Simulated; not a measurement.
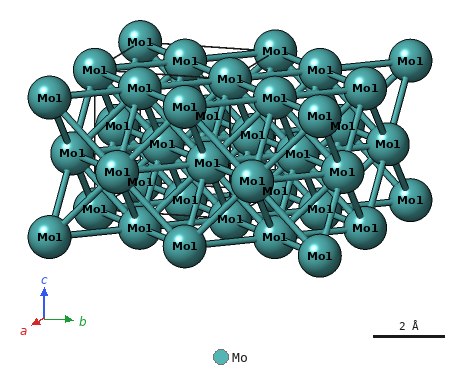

Reference structure: a symmetric starting cell of Mo. Style: ball-and-stick. Shown: the conventional cell (4 times the calculation's cell), repeated 2 × 2 × 1 with one cell outlined, slightly off an axis. Lengths and directions refer to the drawn axes.

Theory: DFT PBE, scalar-relativistic, plane waves, PAW. Settings: plane-wave cutoff 420 eV; k-point mesh 16 × 16 × 16; occupations gaussian; smearing width 0.1 eV; no spin polarisation.

The variant: The cell is strained by −5.9 % along b and −2.9 % across it (volume −11.2 %), the atoms keeping their fractional coordinates. No relaxation follows. The starting cell wasn't computed here and needn't be at equilibrium, so the pressure needn't be due to the change alone.

Input file:
```yaml
crystal:
  lattice:
    - [0.0, 1.896921, 1.957371]
    - [1.957371, 0.0, 1.957371]
    - [1.957371, 1.896921, 0.0]
  atoms:
    - { symbol: Mo, position: [0.0, 0.0, 0.0] }
basis:
  ecutwfc: 420
kpoints:
  mp_grid: { grid: [16, 16, 16] }
hamiltonian:
  xc: pbe
scf:
  occupations: { method: gaussian, width: 0.1 }
output:
  forces: true
  stress: true
  eigenvalues: true
  populations: true
```

Predict the response.

Some distances before and after: Mo–Mo 2.850 → 2.726 to 2.768 Å. The space group (tolerance 0.01 Å) goes from Fm-3m (No. 225) to I4/mmm (No. 139). The pressure is 28.6 GPa (not all of it need come from the change, since the unchanged cell can be under pressure at this level too). The principal stresses (compression positive) are 22.8 GPa along b and 31.5 GPa across it. All forces vanish by symmetry.

The changed structure in the same view:

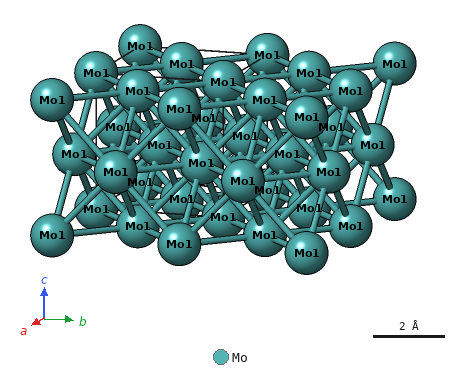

Cost: the PBE single point behind this took 2.3 s (wall time) on one thread (processor not recorded). The program was a development build.
